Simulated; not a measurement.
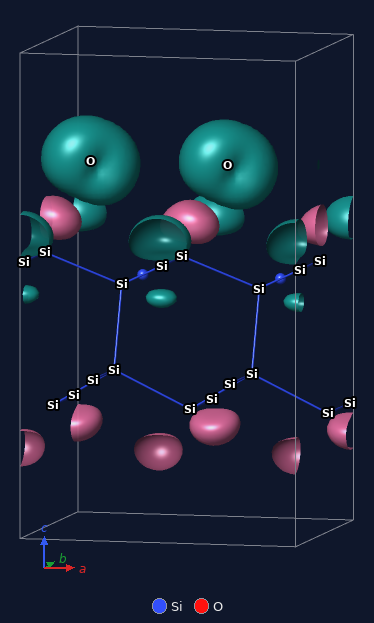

Figure 1: Si₈O (slab). Isosurfaces of the spin density at +0.02 (teal) and −0.02 e/Å³ (pink), seen slightly off an axis. Sticks mark near contacts.

A point of a scan over the structure, not its minimum; not relaxed (largest force 1.5 eV/Å); PAW files of the earlier set (soft_1); spin-polarised.

Level of theory: DFT PBE+D3(BJ), scalar-relativistic, plane waves, PAW.

The density is the valence pseudo-density of a PAW calculation; it isn't the true density close to the nuclei.

Q: Which atoms carry the moments, and with what signs?

A: The largest spin moments sit on O: +1.5 μB in one cell of 9 atoms, with smaller moments on other sites: Si (up to +0.06 μB): a single local moment. The cell of the calculation (9 atoms) carries 1.5 μB of net spin moment.

Timing: the PBE+D3(BJ) single point behind this (9 atoms in its input) took 2.3 min on one thread of Arm Neoverse V1, with a peak memory of 0.74 GiB. The host was shared, and the program was a development build.
